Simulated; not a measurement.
# TaAs2: convergence and cost, part 2 of 2

The task, for TaAs2: test the length of the Broyden history, then sweep the mixing preconditioner.

DFT PBE, scalar-relativistic, plane waves, PAW. Earlier steps stand in the parts before.

## Step 7: What the length of the Broyden history changes

Each run starts from the atoms' densities, without the program's better default start. The mixer is switched to Broyden's for this series.

| length of the Broyden history | converged | SCF cycles | energy above the lowest (meV/atom) | CPU time |
| --- | --- | --- | --- | --- |
| 1 | yes | 17 | 0.00 | 2 min |
| 5 | yes | 11 | 0.00 | 91 s |
| 8 | yes | 10 | 0.00 | 83 s |
| 16 | yes | 10 | 0.00 | 84 s |

CPU times come from a shared host, so they are rough.

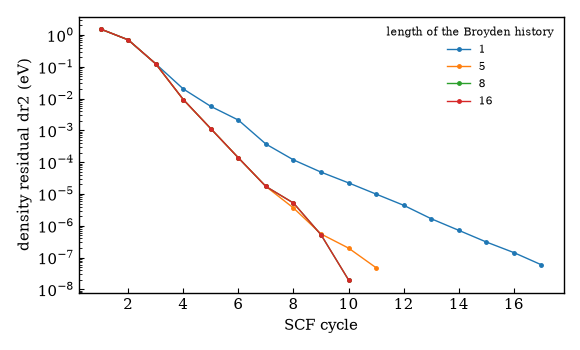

Density residual by cycle (the first 60 at most).

## Step 8: Mixing preconditioner set to kerker

The input, input.yaml:

```yaml
crystal:
  lattice:
    - [4.683749572, -1.7099525662, 0.0]
    - [4.683749572, 1.7099525662, 0.0]
    - [-3.8745662758, 0.0, 6.7702717248]
  atoms:
    - { symbol: Ta, position: [0.84251006, 0.84251006, 0.80383671] }
    - { symbol: Ta, position: [0.15748994, 0.15748994, 0.19616329] }
    - { symbol: As, position: [0.13975319, 0.13975319, 0.52783753] }
    - { symbol: As, position: [0.86024681, 0.86024681, 0.47216247] }
    - { symbol: As, position: [0.5943456, 0.5943456, 0.89408287] }
    - { symbol: As, position: [0.4056544, 0.4056544, 0.10591713] }
basis:
  ecutwfc: 420
kpoints:
  mp_grid: { grid: [12, 12, 6] }
hamiltonian:
  xc: pbe
scf:
  occupations: { method: gaussian, width: 0.1 }
  mixing: { preconditioner: kerker }
  max_iter: 120
  lower_state_search: "off"
  initial_density: { chi_scale: 0, normalization: atom }
output:
  forces: true
  stress: true
  eigenvalues: true
```

Run with:

```console
dft run input.yaml --threads 1 --pin off --max-ram 2560MiB --backend cpu --events-out ev --progress --plain --runs-dir out
```

Log, shortened:

```text
Warning: RAYON_NUM_THREADS=1 ignored (pool sized by the plan → 1); use --threads N
[...]
Pseudopotentials: kind: paw
Pseudopotential: Ta, paw, valence charge 13, recommended cutoff 420 eV (normal), Ta.paw
Pseudopotential: As, paw, valence charge 15, recommended cutoff 420 eV (normal), As.paw
Functional definition: PBE
[...]
Crystal: 6 atoms, lattice volume = 108.446 Å³
Basis set: ecut = 420 eV, 2141 PW (Γ), exchange–correlation on 72×72×108 points (8 copies of the dense FFT grid, shifted against one another)
Bands: 52, of which v1, the nominal top of the filled ones, is band 43 counted from 1 (42 counted from 0)
Symmetry: 4 space group operations
Space group: C2/m (ITA 12), of the structure as read, at distance tolerance 4.8e-5 Å
k-points: 242 of 864
[...]
SCF iter   1: F=—  HF=-39292.158410 eV  |F-HF|=—  |Δ(HF+E_count)|=         —  Δρ=3.64e-2  dr2=1.54e0  ethr=3.10e-3  ⟨swp⟩=5.8  Hψ=45566  notcnv=0  defer=1
[...]
SCF iter  10: F=-39291.866763 eV  HF=-39291.866763 eV  |F-HF|=2.15e-8  |Δ(HF+E_count)|=   8.46e-8  Δρ=4.19e-6  dr2=3.29e-8  ethr=8.23e-11  ⟨swp⟩=4.0  Hψ=43823  notcnv=0
[...]
SCF converged after 10 iterations
Free energy (F): -39291.866763 eV
[...]
E sigma→0 (E₀):  -39291.865422 eV
Entropy (-TS):   -0.002682 eV (-0.447 meV/atom)
Fermi energy:    15.026264 eV
[...]
--- Forces (eV/Å), atoms counted from 1 ---
  atom   1  Ta    -0.01847197    -0.00000000     0.04037457
  atom   2  Ta     0.01847197     0.00000000    -0.04037457
  atom   3  As     0.08303833    -0.00000000    -0.03381589
  atom   4  As    -0.08303833     0.00000000     0.03381589
  atom   5  As     0.15435600    -0.00000000    -0.13324606
  atom   6  As    -0.15435600     0.00000000     0.13324606
[...]
--- Stress (GPa, compression-positive) ---
        2.934035      -0.000000       0.122738
       -0.000000       1.088530      -0.000000
        0.122738      -0.000000       2.329179
  P = ⅓ Tr σ = 2.1172 GPa (21.172 kbar)
--- Band table (eV; the first three rows and the last of 242) ---
[...]
```

It took 81 s on 1 thread of Intel Xeon at 2.70GHz, shared host; peak memory 1.1 GiB.

Read-out: -6548.6442 eV/atom at zero smearing, pressure 2.12 GPa, largest force 0.204 eV/Å and no gap on the mesh.

## Step 9: Mixing preconditioner set to kerker-dos

input.yaml, as its differences from that of step 8:

```diff
@@ -20,3 +20,3 @@
   occupations: { method: gaussian, width: 0.1 }
-  mixing: { preconditioner: kerker }
+  mixing: { preconditioner: kerker_dos }
   max_iter: 120
```

Run with:

```console
dft run input.yaml --threads 1 --pin off --max-ram 2560MiB --backend cpu --events-out ev --progress --plain --runs-dir out
```

Log, shortened:

```text
Warning: RAYON_NUM_THREADS=1 ignored (pool sized by the plan → 1); use --threads N
[...]
Pseudopotentials: kind: paw
Pseudopotential: Ta, paw, valence charge 13, recommended cutoff 420 eV (normal), Ta.paw
Pseudopotential: As, paw, valence charge 15, recommended cutoff 420 eV (normal), As.paw
Functional definition: PBE
[...]
Crystal: 6 atoms, lattice volume = 108.446 Å³
Basis set: ecut = 420 eV, 2141 PW (Γ), exchange–correlation on 72×72×108 points (8 copies of the dense FFT grid, shifted against one another)
Bands: 52, of which v1, the nominal top of the filled ones, is band 43 counted from 1 (42 counted from 0)
Symmetry: 4 space group operations
Space group: C2/m (ITA 12), of the structure as read, at distance tolerance 4.8e-5 Å
k-points: 242 of 864
[...]
SCF iter   1: F=—  HF=-39292.158410 eV  |F-HF|=—  |Δ(HF+E_count)|=         —  Δρ=3.64e-2  dr2=1.54e0  ethr=3.10e-3  ⟨swp⟩=5.8  Hψ=45566  notcnv=0  defer=1
[...]
SCF iter   9: F=-39291.866763 eV  HF=-39291.866763 eV  |F-HF|=1.56e-9  |Δ(HF+E_count)|=   1.33e-7  Δρ=1.76e-6  dr2=2.76e-9  ethr=1.16e-10  ⟨swp⟩=9.6  Hψ=52409  notcnv=0
[...]
SCF converged after 9 iterations
Free energy (F): -39291.866763 eV
[...]
E sigma→0 (E₀):  -39291.865422 eV
Entropy (-TS):   -0.002682 eV (-0.447 meV/atom)
Fermi energy:    15.026238 eV
[...]
--- Forces (eV/Å), atoms counted from 1 ---
  atom   1  Ta    -0.01849501    -0.00000000     0.04029509
  atom   2  Ta     0.01849501     0.00000000    -0.04029509
  atom   3  As     0.08302938    -0.00000000    -0.03380209
  atom   4  As    -0.08302938     0.00000000     0.03380209
  atom   5  As     0.15436439    -0.00000000    -0.13323533
  atom   6  As    -0.15436439     0.00000000     0.13323533
[...]
--- Stress (GPa, compression-positive) ---
        2.934084      -0.000000       0.122667
       -0.000000       1.088494      -0.000000
        0.122667      -0.000000       2.329224
  P = ⅓ Tr σ = 2.1173 GPa (21.173 kbar)
--- Band table (eV; the first three rows and the last of 242) ---
[...]
```

It took 76 s on 1 thread of Intel Xeon at 2.70GHz, shared host; peak memory 1.1 GiB.

Result: -6548.6442 eV/atom at zero smearing, pressure 2.12 GPa, largest force 0.204 eV/Å and no gap on the mesh.

## Step 10: Mixing preconditioner set to ldos

input.yaml, as its differences from that of step 9:

```diff
@@ -20,3 +20,3 @@
   occupations: { method: gaussian, width: 0.1 }
-  mixing: { preconditioner: kerker_dos }
+  mixing: { preconditioner: ldos }
   max_iter: 120
```

Run with:

```console
dft run input.yaml --threads 1 --pin off --max-ram 2560MiB --backend cpu --events-out ev --progress --plain --runs-dir out
```

Log, shortened:

```text
Warning: RAYON_NUM_THREADS=1 ignored (pool sized by the plan → 1); use --threads N
[...]
Pseudopotentials: kind: paw
Pseudopotential: Ta, paw, valence charge 13, recommended cutoff 420 eV (normal), Ta.paw
Pseudopotential: As, paw, valence charge 15, recommended cutoff 420 eV (normal), As.paw
Functional definition: PBE
[...]
Crystal: 6 atoms, lattice volume = 108.446 Å³
Basis set: ecut = 420 eV, 2141 PW (Γ), exchange–correlation on 72×72×108 points (8 copies of the dense FFT grid, shifted against one another)
Bands: 52, of which v1, the nominal top of the filled ones, is band 43 counted from 1 (42 counted from 0)
Symmetry: 4 space group operations
Space group: C2/m (ITA 12), of the structure as read, at distance tolerance 4.8e-5 Å
k-points: 242 of 864
[...]
SCF iter   1: F=—  HF=-39292.158410 eV  |F-HF|=—  |Δ(HF+E_count)|=         —  Δρ=3.64e-2  dr2=1.54e0  ethr=3.10e-3  ⟨swp⟩=5.8  Hψ=45566  notcnv=0  defer=1
[...]
SCF iter   9: F=-39291.866763 eV  HF=-39291.866763 eV  |F-HF|=6.80e-9  |Δ(HF+E_count)|=   1.34e-7  Δρ=6.73e-6  dr2=2.17e-8  ethr=1.16e-10  ⟨swp⟩=9.6  Hψ=50160  notcnv=0
[...]
SCF converged after 9 iterations
Free energy (F): -39291.866763 eV
[...]
E sigma→0 (E₀):  -39291.865422 eV
Entropy (-TS):   -0.002682 eV (-0.447 meV/atom)
Fermi energy:    15.026240 eV
[...]
--- Forces (eV/Å), atoms counted from 1 ---
  atom   1  Ta    -0.01845326    -0.00000000     0.04032238
  atom   2  Ta     0.01845326     0.00000000    -0.04032238
  atom   3  As     0.08303143    -0.00000000    -0.03381128
  atom   4  As    -0.08303143     0.00000000     0.03381128
  atom   5  As     0.15433988    -0.00000000    -0.13324459
  atom   6  As    -0.15433988     0.00000000     0.13324459
[...]
--- Stress (GPa, compression-positive) ---
        2.934140      -0.000000       0.122580
       -0.000000       1.088496      -0.000000
        0.122579      -0.000000       2.329285
  P = ⅓ Tr σ = 2.1173 GPa (21.173 kbar)
--- Band table (eV; the first three rows and the last of 242) ---
[...]
```

Run time: 68 s. Hardware: 1 thread of Intel Xeon at 2.70GHz, shared host; peak memory 1.1 GiB.

Read-out: -6548.6442 eV/atom at zero smearing, pressure 2.12 GPa, largest force 0.204 eV/Å and no gap on the mesh.

## Step 11: Mixing preconditioner: local-kerker

input.yaml, as its differences from that of step 10:

```diff
@@ -20,3 +20,3 @@
   occupations: { method: gaussian, width: 0.1 }
-  mixing: { preconditioner: ldos }
+  mixing: { preconditioner: local_kerker }
   max_iter: 120
```

Run with:

```console
dft run input.yaml --threads 1 --pin off --max-ram 2560MiB --backend cpu --events-out ev --progress --plain --runs-dir out
```

Log, shortened:

```text
Warning: RAYON_NUM_THREADS=1 ignored (pool sized by the plan → 1); use --threads N
[...]
Pseudopotentials: kind: paw
Pseudopotential: Ta, paw, valence charge 13, recommended cutoff 420 eV (normal), Ta.paw
Pseudopotential: As, paw, valence charge 15, recommended cutoff 420 eV (normal), As.paw
Functional definition: PBE
[...]
Crystal: 6 atoms, lattice volume = 108.446 Å³
Basis set: ecut = 420 eV, 2141 PW (Γ), exchange–correlation on 72×72×108 points (8 copies of the dense FFT grid, shifted against one another)
Bands: 52, of which v1, the nominal top of the filled ones, is band 43 counted from 1 (42 counted from 0)
Symmetry: 4 space group operations
Space group: C2/m (ITA 12), of the structure as read, at distance tolerance 4.8e-5 Å
k-points: 242 of 864
[...]
SCF iter   1: F=—  HF=-39292.158410 eV  |F-HF|=—  |Δ(HF+E_count)|=         —  Δρ=3.64e-2  dr2=1.54e0  ethr=3.10e-3  ⟨swp⟩=5.8  Hψ=45566  notcnv=0  defer=1
[...]
SCF iter   8: F=-39291.866763 eV  HF=-39291.866763 eV  |F-HF|=4.96e-9  |Δ(HF+E_count)|=   2.56e-8  Δρ=3.32e-6  dr2=1.15e-8  ethr=1.16e-10  ⟨swp⟩=9.6  Hψ=49338  notcnv=0
[...]
SCF converged after 8 iterations
Free energy (F): -39291.866763 eV
[...]
E sigma→0 (E₀):  -39291.865422 eV
Entropy (-TS):   -0.002682 eV (-0.447 meV/atom)
Fermi energy:    15.026242 eV
[...]
--- Forces (eV/Å), atoms counted from 1 ---
  atom   1  Ta    -0.01848409    -0.00000000     0.04030130
  atom   2  Ta     0.01848409     0.00000000    -0.04030130
  atom   3  As     0.08305984    -0.00000000    -0.03379701
  atom   4  As    -0.08305984     0.00000000     0.03379701
  atom   5  As     0.15436234    -0.00000000    -0.13323828
  atom   6  As    -0.15436234     0.00000000     0.13323828
[...]
--- Stress (GPa, compression-positive) ---
        2.934061      -0.000000       0.122663
       -0.000000       1.088346      -0.000000
        0.122661      -0.000000       2.329105
  P = ⅓ Tr σ = 2.1172 GPa (21.172 kbar)
--- Band table (eV; the first three rows and the last of 242) ---
[...]
```

Run time: 65 s. Hardware: 1 thread of Intel Xeon at 2.70GHz, shared host; peak memory 1.1 GiB.

Result: -6548.6442 eV/atom at zero smearing, pressure 2.12 GPa, largest force 0.204 eV/Å and no gap on the mesh.

## Step 12: What the mixing preconditioner changes

All start from plain superposed atomic densities.

| mixing preconditioner | converged | SCF cycles | energy above the lowest (meV/atom) | CPU time |
| --- | --- | --- | --- | --- |
| kerker | yes | 10 | 0.00 | 82 s |
| kerker-dos | yes | 9 | 0.00 | 76 s |
| ldos | yes | 9 | 0.00 | 68 s |
| local-kerker | yes | 8 | 0.00 | 65 s |

Times: CPU seconds on a shared machine, a rough guide.

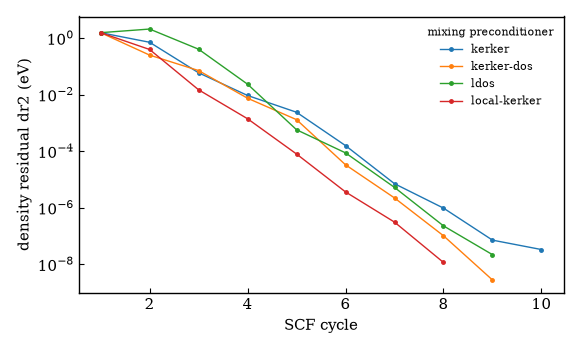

Density residual by cycle (the first 60 at most).

## Step 13: What came out

What follows sums up all 2 parts.

| quantity | value |
| --- | --- |
| fewest cycles, length of the Broyden history | 10 with 8 and 16 |
| fewest cycles, mixing preconditioner | 8 with local-kerker |

In words: Cycles by length of the Broyden history: 10 for 8 and 16, up to 17 for 1. The converged energies agree, as they must where the state is the same. Cycles by mixing preconditioner: 8 for local-kerker, up to 10 for kerker. All converged runs end on the same energy: here the setting changes the path, not the answer. Spin-orbit coupling is left out for Ta.
